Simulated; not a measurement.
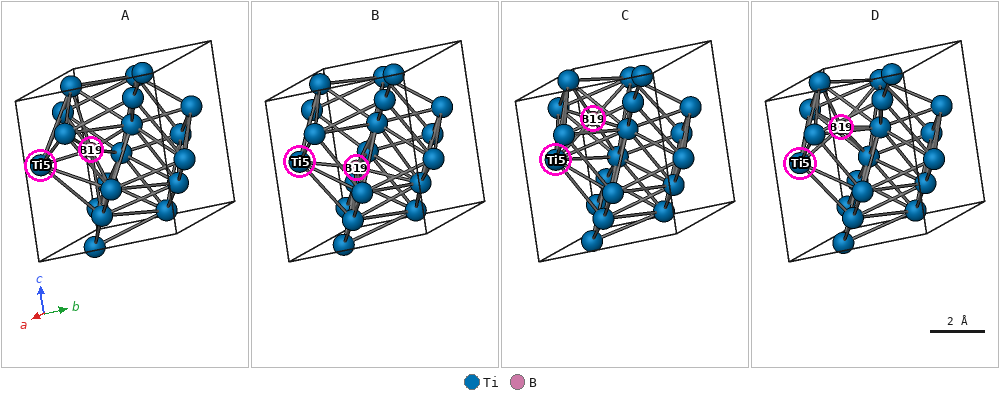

4 geometries from a converged minimum-energy path of a defect cell of composition Ti18B (19 atoms in the cell), shuffled. A ball-and-stick model of the simulation cell (origin moved), seen slightly off an axis. The atoms that move most are ringed. Bonds to atoms that aren't drawn are left out.

Level of theory: DFT PBE, scalar-relativistic, plane waves, PAW. Run with plane-wave cutoff 420 eV; k-point mesh 4 × 4 × 4; Gaussian smearing 0.1 eV; 5 movable images; climbing image.

> One of them is the converged climbing image. Which?

A. In order along the path, whose images run from 0 to 6: C (image 0, 0.00 eV), D (image 1, +0.35 eV), A (image 3, +1.14 eV), B (image 5, +0.35 eV). The B atom travels furthest, 2.29 Å from end to end, along [1 1 −2], on a path that bends up to 0.52 Å away from the straight line. At the highest image its nearest neighbour (Ti) is 2.03 Å away, against 2.10 Å at the start, and the surrounding atoms stand up to 0.61 Å off the mean of their end positions.

Limits of the set-up: the periodic images lie only 7.3 Å apart, so the values are limited by the cell's size.

Cost: 22 min on 4 threads of Intel(R) Xeon(R) 6975P-C (Granite Rapids) (shared host), peak memory 5.3 GiB.
